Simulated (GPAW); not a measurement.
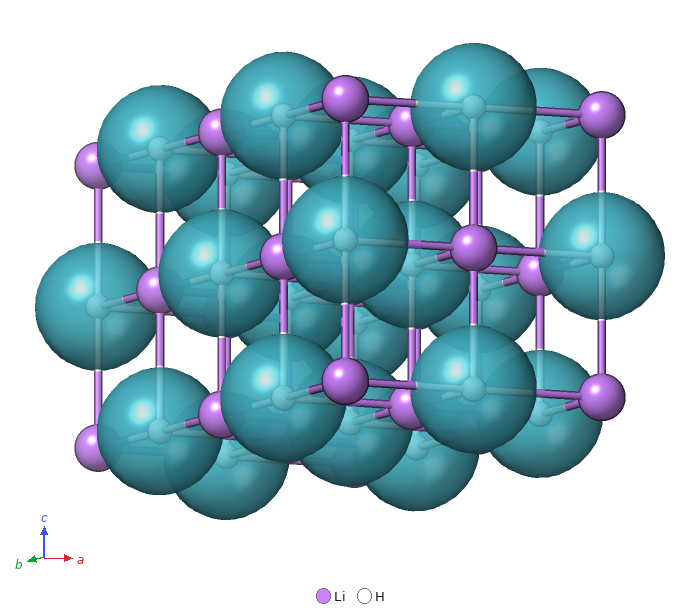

*LiH. Isosurface of the valence charge density (pseudo) at 0.15 e/Å³ (cyan), seen at an oblique angle. Sticks mark near contacts.*

Space group Fm-3m.

Computed with Kohn-Sham DFT of a periodic cell, PBE, GPAW PAW data sets (gpaw-data 1.2.1) in GPAW 26.7.0.

Core electrons are frozen (PAW), and the valence fields are smoothed inside the atomic spheres.

**Which contacts does the surface bridge?**

At this value the density breaks into separate islands; it holds about 50 % of the electrons treated as valence. It bridges none of the near contacts. It is pinched off along the sampled Li–H (2.04 Å) contacts. On the grid the lowest density along these lines, outside the cores, is 0.1 e/Å³ (Li–H, 2.04 Å).

Time and hardware: a run of the PBE single point behind this (2 atoms in its input) took 8 s (wall time) on one thread of Arm Neoverse V1. The host was shared with other jobs, which can slow a run.
